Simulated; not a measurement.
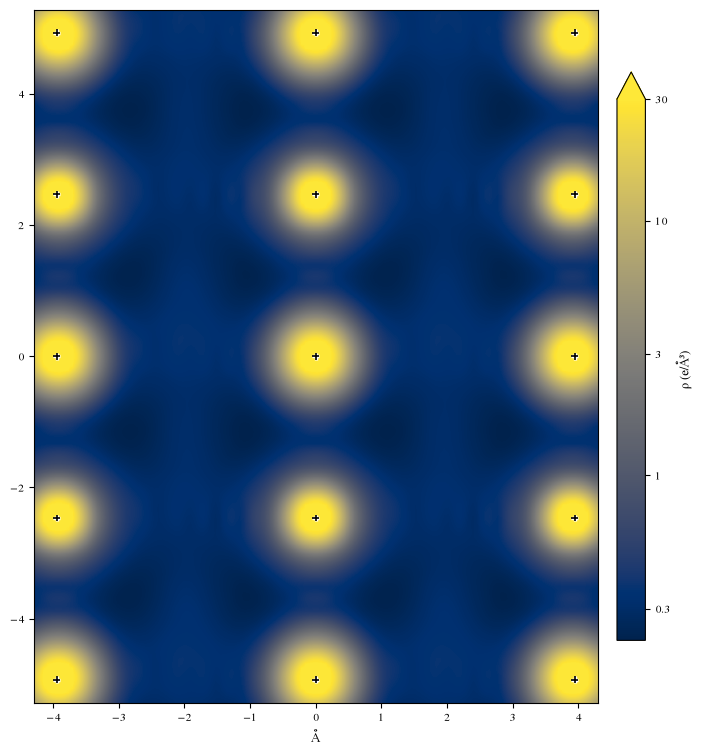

The valence charge density (pseudo) on a plane through atoms (crosses mark nuclei in the plane).

Method: DFT PBEsol, scalar-relativistic, plane waves, PAW.

Candidates:
A. Co₂Ge, a = 3.95 Å, b = 3.95 Å, c = 4.93 Å, α = 90.00°, β = 90.00°, γ = 120.00°. Space group P-3m1; a cell that goes back to a database of computed crystals (as listed there, or changed since), not necessarily the ambient phase; computed without spin polarisation.
B. ZnS, a = 5.36 Å, b = 5.36 Å, c = 5.36 Å, α = 90.00°, β = 90.00°, γ = 90.00°. Space group F-43m.
C. TiCo₃, a = 4.99 Å, b = 4.99 Å, c = 4.99 Å, α = 60.00°, β = 60.00°, γ = 60.00°. Space group Pm-3m; spin-polarised.

**Which candidate gave the map?**

Candidate A: Co₂Ge on the (100) plane of the conventional cell, which holds Co and Ge. Co–Ge (2.47 Å): the density is about 0.42 e/Å³ at the midpoint, with its minimum of 0.37 e/Å³ about 1.4 Å from Co.

Wall time of the runs: PBEsol cell relaxation (2 atoms), 8.5 s on 2 threads of Arm Neoverse V1; PBEsol single point (2 runs, 6 to 8 atoms), 26 to 89 s each on 2 threads of Arm Neoverse V2. This isn't a like-for-like benchmark. The hosts were shared with other jobs. The program was a development build.
